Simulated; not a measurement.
Consider Te29Mo13 (cell charge −1, with a compensating background) (cell with a defect).

```
CELL_PARAMETERS angstrom
-8.74243 -3.02847 0.00000
6.99394 -6.05693 0.00000
0.00000 0.00000 13.70217
ATOMIC_POSITIONS crystal
Te 0.66667 0.33333 0.11661
Te 0.52456 0.90522 0.11776
Te 0.38065 0.47544 0.11776
Te 0.23812 0.04769 0.11701
Te 0.09478 0.61935 0.11776
Te 0.95231 0.19043 0.11701
Te 0.80957 0.76188 0.11701
Te 0.61387 0.54336 0.61523
Te 0.45664 0.07051 0.61523
Te 0.33333 0.66667 0.60870
Te 0.19747 0.23692 0.61403
Te 0.03946 0.80253 0.61403
Te 0.92949 0.38613 0.61523
Te 0.76308 0.96054 0.61403
Te 0.61387 0.54338 0.88477
Te 0.45662 0.07049 0.88477
Te 0.33333 0.66667 0.89130
Te 0.19747 0.23692 0.88597
Te 0.03945 0.80253 0.88597
Te 0.92951 0.38613 0.88477
Te 0.76308 0.96055 0.88597
Te 0.66667 0.33333 0.38339
Te 0.52456 0.90522 0.38224
Te 0.38066 0.47544 0.38224
Te 0.23813 0.04770 0.38299
Te 0.09478 0.61934 0.38224
Te 0.95230 0.19043 0.38299
Te 0.80957 0.76187 0.38299
Te 0.66667 0.33333 0.75002
Mo 0.51987 0.88165 0.75000
Mo 0.36178 0.48013 0.75000
Mo 0.21599 0.03448 0.75000
Mo 0.11835 0.63822 0.75000
Mo 0.96552 0.18151 0.75000
Mo 0.81849 0.78401 0.75000
Mo 0.61968 0.52395 0.25000
Mo 0.47605 0.09573 0.25000
Mo 0.33333 0.66667 0.25000
Mo 0.18944 0.23706 0.25000
Mo 0.04761 0.81056 0.25000
Mo 0.90427 0.38032 0.25000
Mo 0.76294 0.95239 0.25000
```

The program warned that a starting moment wasn't kept; spin-polarised, but the moments vanished.

The calculation used DFT PBE+D3(BJ), scalar-relativistic, plane waves, PAW.

Question: Predict the valence pseudo-density and electron localisation function between the atoms.

Answer: Te–Mo (2.71 Å): ρ at the midpoint is about 0.45 e/Å³; the ELF is about 0.50 at the midpoint.

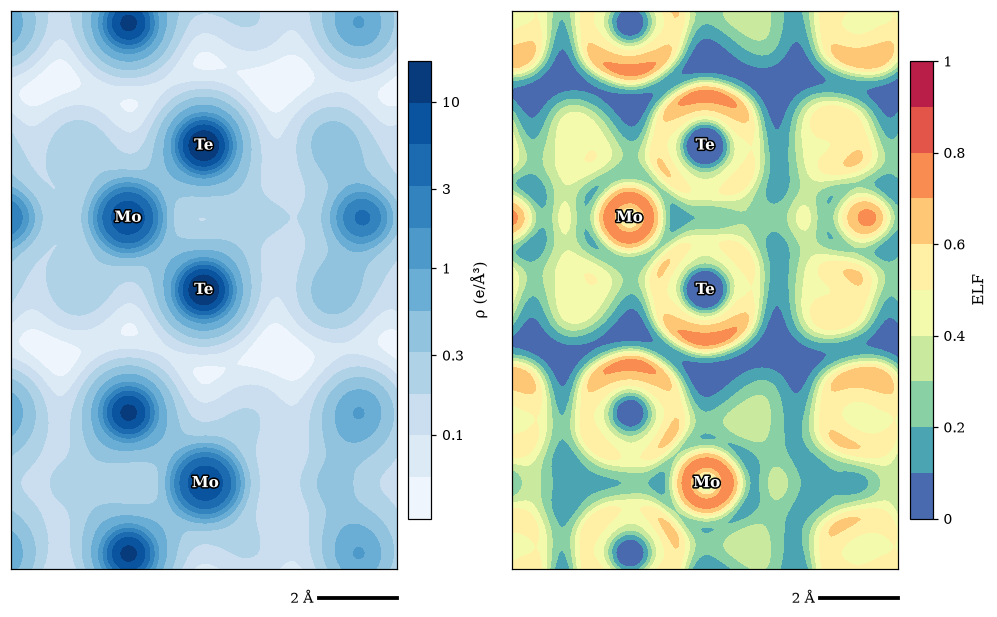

Computed valence pseudo-density and electron localisation function on the (010) plane of the calculation cell, in this order. Atoms just off the plane (Te, 0.3 Å away and Mo, 0.6 Å away) can leave unmarked features too.

In a PAW calculation such maps are meaningful between the atoms, not at the nuclei.

The PBE+D3(BJ) relaxation behind this (42 atoms in its input) took 3.8 min on 4 threads of AMD EPYC 9R45 (Zen 5), with a peak memory of 7.2 GiB. The command was `dft run input.yaml --threads 4 --pin off --max-ram 10240MiB --backend cpu --events-out ev --progress --plain --runs-dir out`. The host was shared, so the time is rough. The program was a development build.
